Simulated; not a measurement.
## Run report: Cu5H, geometry relaxation (part 2 of 2)

Continued. System: Cu5H (slab, 6 atoms in the cell). Method: DFT PBEsol, scalar-relativistic, plane waves, PAW, no spin polarisation; cutoff 420 eV, 11×11×1 k-mesh, Gaussian smearing of 0.1 eV. The structure derives from an entry of the Crystallography Open Database. The input holds or restrains some coordinates. It belongs to a series of runs on one base structure; here: H put at a bridge Cu-Cu site.

Geometry of the input (Å; fractional positions):
```
2.5197  0.0000  0.0000
0.0000  2.5197  0.0000
0.0000  0.0000  26.1267
Cu 0.5000  0.5000  0.3253
Cu 0.0000  0.0000  0.3935
Cu 0.5000  0.5000  0.4618
Cu 0.0000  0.0000  0.5301
Cu 0.5000  0.5000  0.5961
H  0.0000  0.5000  0.6359
```

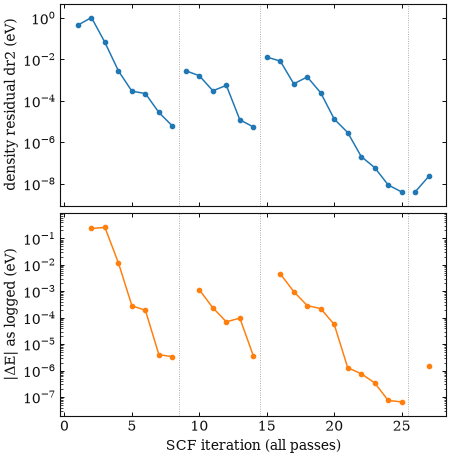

Convergence of the self-consistent field: density residual dr2 and size of the energy change against the SCF iteration. The dotted lines part the SCF passes of the relaxation: geometry steps, rejected trials and re-solves on a re-selected basis. The passes take 8, 6, 11 and 2 iterations.

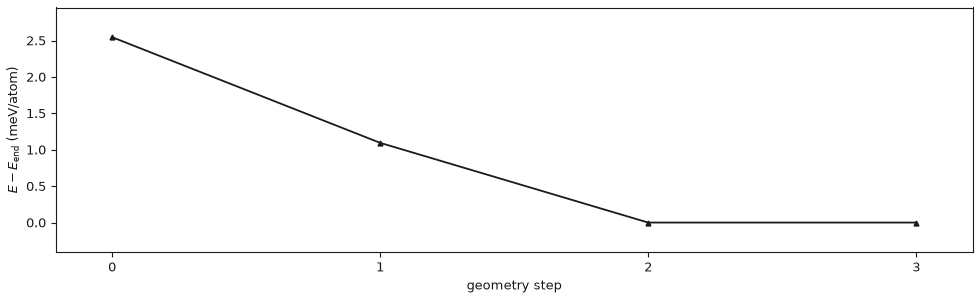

Progress of the restrained relaxation, step by step (the first geometry is step 0 here and step 1 in the log).

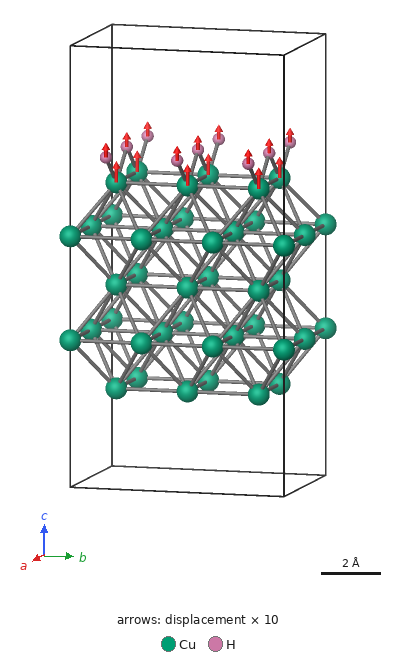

The starting structure with the displacements as red arrows, magnified 10 times (ball-and-stick view of the 2 × 3 repeat of the cell, with the vacuum cut short, seen slightly off an axis). The largest move is that of Cu5, 0.074 Å. Largest moves by element: Cu 0.074 Å, H 0.051 Å. The lattice vectors keep their values. Distances before and after: Cu4–Cu5 2.479 → 2.533 Å, Cu5–H6 1.634 → 1.620 Å. After 3 geometry steps the energy has fallen by 2.5 meV per atom. The largest force component left free by the constraints goes from 0.48 to 0.017 eV/Å. (Atoms are counted from 1 in the order of the input.)

```
SCF converged after 2 iterations
Free energy (F): -32958.130136 eV
Harris-Foulkes:  -32958.130136 eV  (|F-HF|=2.11e-8)
Internal energy: -32958.122262 eV  (E = F + TS)
E sigma→0 (E₀):  -32958.126199 eV
Entropy (-TS):   -0.007874 eV (-1.312 meV/atom)
Fermi energy:    2.829216 eV
Dipole field:    D = -0.027585 V/Å  (p = -0.025286 e·Å, saw-weighted, corrected)
Work function:   Φ+ = 5.3770 eV   Φ− = 4.6562 eV
Levels:          The Fermi level and band energies are counted from a zero that moves with the ramp; work functions are not
--- Per-component energies (eV) ---
  E_band       = -3123.993804
  E_kinetic    = 1514.062030
  E_local      = -268526.672865  (includes V_loc(G=0)·N_el)
  E_nonlocal   = 1958.888929
  E_hartree    = 132382.574959
  E_xc         = -453.226587
  E_vxc        = -587.452363  (∫ρ·V_xc dr)
  E_paw        = -8131.616267  (= ΣΔE_a)
  E_vpaw       = -2246.789346  (= ΣTr[D̂ρ^β])
  E_aug_tail   = -0.000007  (compensation charges beyond the density's cutoff)
  E_efield     = 0.000349  (sawtooth field / dipole correction)
  E_vefield    = -1.166990  (∫n·V_field dr)
  E_ewald      = 108296.836186
  E_core_change = 1.031011  (= ΣΔE_core)
  E_smearing   = -0.007874  (= −TS)
  E_closure    = 0.000000  (closes the sum)
  Σ components = -32958.130136   (vs F -32958.130136, Δ=0.00e0)
--- Forces (eV/Å), atoms counted from 1 ---
  atom   1  Cu     0.00000000     0.00000000     0.20856044
  atom   2  Cu     0.00000000     0.00000000    -0.20577514
  atom   3  Cu     0.00000000     0.00000000    -0.00111019
  atom   4  Cu     0.00000000     0.00000000    -0.01730923
  atom   5  Cu     0.00000000     0.00000000     0.01015019
  atom   6  H      0.00000000     0.00000000     0.00543030
  max |Σ_I F_I| component: 5.36e-5 eV/Å
--- Band table (eV; the first three rows and the last of 36) ---
  k-point 0: bands = ["-109.7351", "-109.6016", "-109.5832", "-109.5721", "-109.0986", "-67.2799", "-67.2770", "-67.1540", "-67.1337", "-67.0992", "-67.0984", "-67.0966", "-67.0716", "-67.0687", "-67.0623", "-67.0570", "-67.0542", "-66.6157", "-66.6143", "-66.5921", "-6.7037", "-5.8182", "-4.4297", "-2.9202", "-2.2678", "-1.8026", "-1.5718", "-1.1897", "-0.7956", "-0.5691", "-0.3861", "-0.2954", "-0.2590", "-0.0313", "0.0577", "0.2322", "0.2960", "0.4139", "0.4945", "0.5315", "0.5683", "0.6874", "0.8648", "0.9219", "0.9646", "1.0406", "1.2723", "1.2774", "1.3234", "1.5904", "3.5083", "7.3570", "7.7770", "8.2706", "9.2323", "9.9208", "11.4496", "11.7164"]
  k-point 1: bands = ["-109.7346", "-109.6010", "-109.5828", "-109.5717", "-109.0981", "-67.2795", "-67.2764", "-67.1535", "-67.1387", "-67.1091", "-67.0974", "-67.0918", "-67.0762", "-67.0713", "-67.0621", "-67.0602", "-67.0542", "-66.6210", "-66.6139", "-66.5916", "-6.5035", "-5.6344", "-4.2656", "-2.7853", "-2.1520", "-1.7391", "-1.4986", "-1.1334", "-0.7638", "-0.5793", "-0.3795", "-0.2702", "-0.2650", "-0.0429", "-0.0406", "0.0631", "0.3386", "0.3577", "0.5010", "0.5392", "0.5776", "0.7021", "0.7249", "0.7965", "0.9630", "1.0327", "1.0578", "1.2414", "1.3178", "2.1042", "3.9521", "7.5503", "7.9715", "8.4603", "9.4292", "10.0858", "11.6338", "11.8382"]
  k-point 2: bands = ["-109.7334", "-109.5992", "-109.5819", "-109.5708", "-109.0969", "-67.2783", "-67.2749", "-67.1583", "-67.1465", "-67.1250", "-67.0945", "-67.0929", "-67.0895", "-67.0730", "-67.0707", "-67.0606", "-67.0544", "-66.6352", "-66.6128", "-66.5905", "-5.9194", "-5.1076", "-3.8141", "-2.4491", "-1.8579", "-1.5681", "-1.2783", "-0.9561", "-0.6769", "-0.5920", "-0.4505", "-0.2477", "-0.2060", "-0.1778", "-0.0778", "-0.0168", "0.0270", "0.1829", "0.4235", "0.4398", "0.5597", "0.5763", "0.6579", "0.7303", "0.8982", "1.0415", "1.1797", "1.3034", "1.3073", "2.9136", "4.9463", "8.1253", "8.5512", "9.0257", "10.0154", "10.5181", "11.2585", "11.9947"]
  k-point 35: bands = ["-109.7238", "-109.5875", "-109.5737", "-109.5624", "-109.0874", "-67.3429", "-67.2602", "-67.1947", "-67.1653", "-67.1643", "-67.1313", "-67.1291", "-67.1115", "-67.1080", "-67.1045", "-67.0944", "-67.0786", "-66.6754", "-66.6740", "-66.5822", "-2.1914", "-2.1311", "-2.0827", "-1.7848", "-1.7177", "-1.6284", "-1.6054", "-1.3073", "-1.1764", "-1.0385", "-0.6525", "-0.2031", "0.1838", "0.4239", "0.7034", "0.7398", "0.8246", "0.9751", "1.0103", "1.1097", "1.1548", "1.1984", "1.2379", "1.2531", "1.6463", "2.8672", "4.5427", "5.3331", "6.2923", "7.2872", "8.4164", "9.5793", "10.3421", "10.7737", "10.8106", "11.1712", "11.5631", "11.8223"]
--- Relaxed structure (4 steps of the walk, 4 accepted, 0 SCFs on fresh bases) ---
  F+E_penalty+E_count = -32958.13013632 eV   max|allowed force component| = 1.731e-2 eV/Å
  atoms:
    - { symbol: Cu, position: [0.5, 0.5, 0.325337133] }
    - { symbol: Cu, position: [0.0, 0.0, 0.3935310881] }
    - { symbol: Cu, position: [0.5, 0.5, 0.46178273964366784] }
    - { symbol: Cu, position: [0.0, 0.0, 0.5300381020486783] }
    - { symbol: Cu, position: [0.5, 0.5, 0.5989447197133402] }
    - { symbol: H, position: [0.0, 0.5, 0.6379013913614799] }
```

## Trajectory as extended XYZ (Å, eV, eV/Å), 4 frames, from step=1 to step=4
```
6
Lattice="2.5197 0.0000 0.0000 0.0000 2.5197 0.0000 0.0000 0.0000 26.1267" Properties=species:S:1:pos:R:3:forces:R:3 step=1 energy=-32958.11486
Cu    1.2598    1.2598    8.5000    0.0000   0.0000   0.2074
Cu    0.0000    0.0000   10.2817    0.0000   0.0000  -0.2068
Cu    1.2598    1.2598   12.0643    0.0000   0.0000   0.0032
Cu    0.0000    0.0000   13.8508    0.0000   0.0000  -0.3724
Cu    1.2598    1.2598   15.5750    0.0000   0.0000   0.4756
H     0.0000    1.2598   16.6150    0.0000   0.0000  -0.1085
6
Lattice="2.5197 0.0000 0.0000 0.0000 2.5197 0.0000 0.0000 0.0000 26.1267" Properties=species:S:1:pos:R:3:forces:R:3 step=2 energy=-32958.12357
Cu    1.2598    1.2598    8.5000    0.0000   0.0000   0.2083
Cu    0.0000    0.0000   10.2817    0.0000   0.0000  -0.2095
Cu    1.2598    1.2598   12.0638    0.0000   0.0000   0.0065
Cu    0.0000    0.0000   13.8495    0.0000   0.0000  -0.2427
Cu    1.2598    1.2598   15.5999    0.0000   0.0000   0.2993
H     0.0000    1.2598   16.6307    0.0000   0.0000  -0.0611
6
Lattice="2.5197 0.0000 0.0000 0.0000 2.5197 0.0000 0.0000 0.0000 26.1267" Properties=species:S:1:pos:R:3:forces:R:3 step=3 energy=-32958.13014
Cu    1.2598    1.2598    8.5000    0.0000   0.0000   0.2086
Cu    0.0000    0.0000   10.2817    0.0000   0.0000  -0.2058
Cu    1.2598    1.2598   12.0649    0.0000   0.0000  -0.0011
Cu    0.0000    0.0000   13.8482    0.0000   0.0000  -0.0173
Cu    1.2598    1.2598   15.6485    0.0000   0.0000   0.0102
H     0.0000    1.2598   16.6663    0.0000   0.0000   0.0054
6
Lattice="2.5197 0.0000 0.0000 0.0000 2.5197 0.0000 0.0000 0.0000 26.1267" Properties=species:S:1:pos:R:3:forces:R:3 step=4 energy=-32958.13014
Cu    1.2598    1.2598    8.5000    0.0000   0.0000   0.2086
Cu    0.0000    0.0000   10.2817    0.0000   0.0000  -0.2058
Cu    1.2598    1.2598   12.0649    0.0000   0.0000  -0.0011
Cu    0.0000    0.0000   13.8482    0.0000   0.0000  -0.0173
Cu    1.2598    1.2598   15.6485    0.0000   0.0000   0.0101
H     0.0000    1.2598   16.6663    0.0000   0.0000   0.0054
```

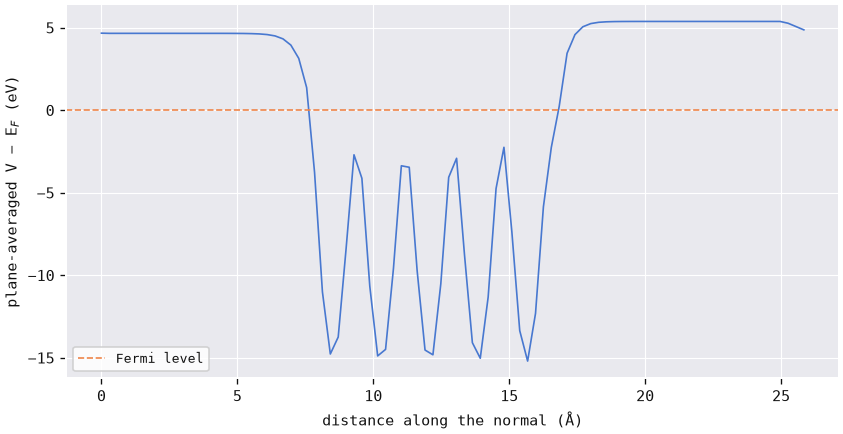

Plane average of the electrostatic potential energy of an electron across the cell, from the Fermi level. The vacuum level lies 5.38 eV above the Fermi level on the upper side and 4.66 eV on the lower.

## Summary

```csv
quantity,value
outcome,converged under the restraints of the input
electrons treated,96
free energy,−32958.1301 eV
"work function, top face",5.38 eV
"work function, bottom face",4.66 eV
Fermi energy,2.829 eV
gap on the k-point mesh,none (metallic)
final volume,165.87 Å³
work function (upper face),5.38 eV
"largest force (length of the vector) at the end, held atoms and coordinates included",0.209 eV/Å
wall time,2.5 min
peak memory,0.61 GiB
```

Hardware used: one thread of AMD EPYC 7R43 (Zen 3). The host was shared with other jobs. The program was a development build.
